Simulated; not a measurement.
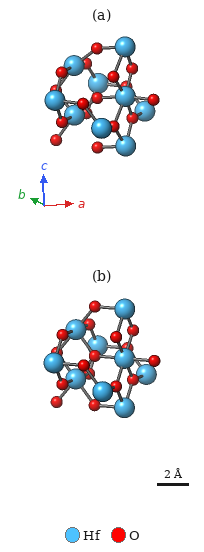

The structure of solid HfO₂ (set up in P1) before (top) and after (bottom) a relaxation, at one scale.

The picture is a ball-and-stick view of the atoms within 4.2 Å of the atom that moves most (axes of the cell of the calculation), seen slightly off an axis.

Case: all atoms moved at random, sigma 0.1 Å for each component, cell strained at random, sigma 0.01; relaxed back.

All numbers below come from DFT PBE, scalar-relativistic, plane waves, PAW.

The input:
```yaml
crystal:
  lattice:
    - [4.8583282187, -0.0295033482, -0.0336594781]
    - [-0.0295033482, 4.8449875023, 0.0369498625]
    - [-0.0223300024, 0.0245128732, 3.250975723]
  atoms:
    - { symbol: Hf, position: [-0.007407087, 0.0208132354, 0.0432500815] }
    - { symbol: Hf, position: [0.517443926, 0.500077587, 0.5169078202] }
    - { symbol: O, position: [0.2259210074, 0.7794986767, 0.4345157343] }
    - { symbol: O, position: [0.2746649124, 0.3100452055, -0.0164606461] }
    - { symbol: O, position: [0.6921095036, 0.6984107818, 0.012891997] }
    - { symbol: O, position: [0.7972677376, 0.1911545136, 0.5088950131] }
basis:
  ecutwfc: 420
kpoints:
  mp_grid: { grid: [6, 6, 8] }
hamiltonian:
  xc: pbe
scf:
  occupations: { method: gaussian, width: 0.05 }
output:
  forces: true
  stress: true
  eigenvalues: true
relax:
  adjacent_minimum: "off"
  f_tol: 0.01
  max_steps: 80
  cell: { stress_tol: 0.1 }
```

Launched with:
```bash
dft run input.yaml --threads 1 --pin off --max-ram 2560MiB --backend cpu --events-out ev --progress --plain --runs-dir out
```

Q: Summarise the run.

A: The run was cut off at its time limit before the program reported convergence, but its last step already meets the force threshold: the largest component is 0.00072 eV/Å against 0.01 eV/Å. The pressure is within 0.01 GPa of its target. Over 4 geometry steps the energy falls by 129 meV per atom. Largest force component: 1.9 eV/Å at the start, 0.00072 eV/Å at the end. The pressure goes from 6.02 to 0.01 GPa. O3 moves most relative to the cell: 0.29 Å along [−1 1 2]. Largest moves by element: O 0.29 Å, Hf 0.18 Å. Cell: a 4.859 → 4.880 Å (+0.4 %), b 4.845 → 4.878 Å (+0.7 %), c 3.251 → 3.238 Å (−0.4 %), α 89.1° → 90.0°, β 90.8° → 90.0°, γ 90.7° → 90.0°. Volume +0.7 %. Among the contacts that change: Hf1–O3 2.595 → 2.105 Å, Hf2–O4 2.283 → 2.104 Å, Hf1–O4 1.958 → 2.105 Å, Hf2–O3 1.984 → 2.106 Å. New near contacts form: Hf1–O3 (2.59 → 2.10 Å). Among the angles between lasting bonds that change: Hf1–O3–Hf2 149.4° → 129.6°, O3–Hf1–O6 163.2° → 180.0°, O3–Hf1–O6 92.2° → 79.4°. The space group (tolerance 0.01 Å) goes from P1 (No. 1) to P4_2/mnm (No. 136).

Run time: the PBE cell relaxation behind this (6 atoms in its input) was stopped at its time limit after 7.1 min of wall time on one thread of Arm Neoverse V1, with a peak memory of 0.6 GiB. The host was shared, so the time is rough. The program was a development build.
